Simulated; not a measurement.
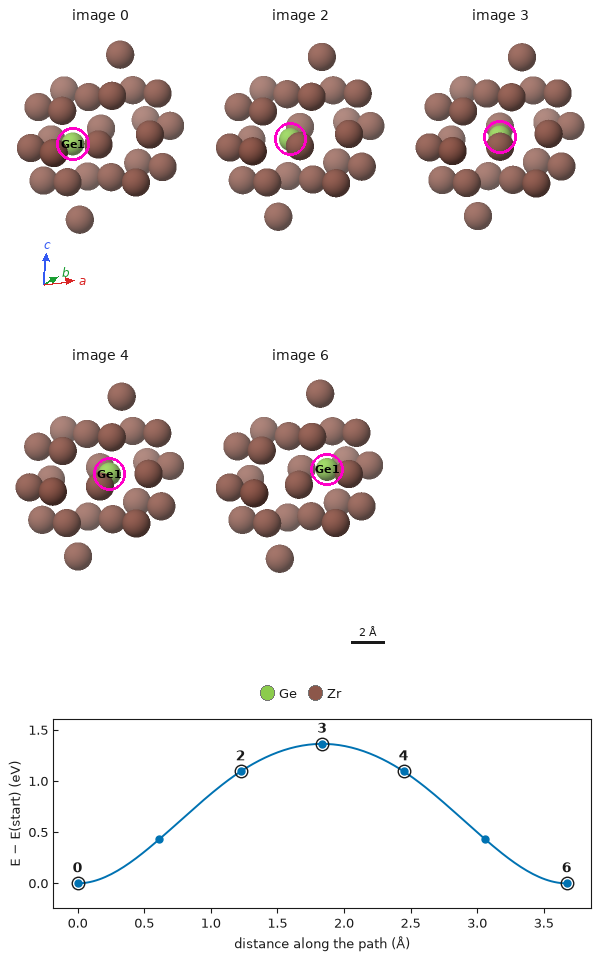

A nudged-elastic-band calculation for a defect cell of composition Zr16Ge (17 atoms in the cell). Images are numbered from 0 (start) to 6 (end). A spheres-only model of the atoms within 5.4 Å of the middle of the path, seen slightly off an axis. The moving atom is ringed, with any periodic copies.

Computed with DFT PBE, scalar-relativistic, plane waves, PAW.

Input
```yaml
crystal:
  lattice:
    - [4.8517212588, -2.8011425748, 5.165465592]
    - [0.0, 5.6022851496, 5.165465592]
    - [-4.8517212588, -2.8011425747, 5.165465592]
  atoms:
    - { symbol: Ge, position: [0.2855211695, 0.3038586353, 0.6371919687] }
    - { symbol: Zr, position: [0.9698241749, 0.638679499, 0.6425497607] }
    - { symbol: Zr, position: [0.6237861162, 0.3242734036, 0.3243336703] }
    - { symbol: Zr, position: [0.9698241749, 0.3092164273, 0.9720128323] }
    - { symbol: Zr, position: [0.3037198315, 0.6385770032, 0.3029390222] }
    - { symbol: Zr, position: [0.6237861162, 0.9910003369, 0.6576067369] }
    - { symbol: Zr, position: [0.9691669472, 0.9786702481, 0.3120035814] }
    - { symbol: Zr, position: [0.632377883, 0.6376200313, 0.9709533646] }
    - { symbol: Zr, position: [0.3037198315, 0.9696056889, 0.9719103366] }
    - { symbol: Zr, position: [0.3752069246, 0.6674703252, 0.6794629901] }
    - { symbol: Zr, position: [0.0414441588, 0.3535909087, 0.3553045097] }
    - { symbol: Zr, position: [0.3752069246, 0.3461296568, 0.0008036585] }
    - { symbol: Zr, position: [0.6964169092, 0.7067088529, 0.3572337286] }
    - { symbol: Zr, position: [0.0414441588, 0.0219711763, 0.6869242421] }
    - { symbol: Zr, position: [0.3671904375, 0.0361795711, 0.3695129045] }
    - { symbol: Zr, position: [0.0305028882, 0.6914367289, 0.0247700623] }
    - { symbol: Zr, position: [0.6964169092, 0.0239003953, 0.0400421862] }
basis:
  ecutwfc: 420
  xc_grid: 2
kpoints:
  mp_grid: { grid: [3, 3, 3], shift: [0.0, 0.0, 0.0] }
hamiltonian:
  xc: pbe
scf:
  occupations: { method: gaussian, width: 0.1 }
output:
  forces: true
neb:
  images: 5
  f_tol: 0.05
  max_iterations: 70
  order_check: false
  final_atoms:
    - { symbol: Ge, position: [0.7144790186, 0.3628079116, 0.6961412449] }
    - { symbol: Zr, position: [0.9585560385, 0.6446953411, 0.6464090567] }
    - { symbol: Zr, position: [0.6247931874, 0.3205369106, 0.332529495] }
    - { symbol: Zr, position: [0.9585560385, 0.3130757234, 0.9780286745] }
    - { symbol: Zr, position: [0.3035833176, 0.64276618, 0.2932909754] }
    - { symbol: Zr, position: [0.6247931874, 0.9991961617, 0.6538702439] }
    - { symbol: Zr, position: [0.9694973684, 0.9752297949, 0.3085631282] }
    - { symbol: Zr, position: [0.6328098071, 0.6304869492, 0.9638202825] }
    - { symbol: Zr, position: [0.3035833176, 0.9599576421, 0.9760995133] }
    - { symbol: Zr, position: [0.376213653, 0.6756665457, 0.6757267353] }
    - { symbol: Zr, position: [0.0301755993, 0.3574503388, 0.361320581] }
    - { symbol: Zr, position: [0.376213653, 0.3423934019, 0.008999879] }
    - { symbol: Zr, position: [0.6962799594, 0.6970610416, 0.3614233291] }
    - { symbol: Zr, position: [0.0301755993, 0.0279872477, 0.6907836722] }
    - { symbol: Zr, position: [0.3676218174, 0.0290467723, 0.3623801056] }
    - { symbol: Zr, position: [0.0308329227, 0.687996486, 0.0213298193] }
    - { symbol: Zr, position: [0.6962799594, 0.0280899958, 0.0303943749] }
```

Launched with:
```bash
dft run input.yaml --threads 4 --pin off --max-ram 8192MiB --backend cpu --events-out ev --progress --plain --runs-dir out
```

What happens along the path, and what is the barrier?

The barrier is about 1.36 eV in both directions, with image 3 at the top; the ends have the same energy. The Ge atom travels furthest, 3.50 Å from end to end, roughly along +a, on a straight line. At the highest image its nearest neighbour (Zr) is 2.81 Å away, against 3.03 Å at the start, and the surrounding atoms stand up to 0.26 Å off the mean of their end positions. The band is converged.

Limits of the set-up: the periodic images lie only 7.6 Å apart, so the values are limited by the cell's size.

Timing: the PBE path search behind this (17 atoms in its input) took 16 min (wall time) on 4 threads of Arm Neoverse V2, with a peak memory of 3.5 GiB. The host was shared, and the program was a development build.
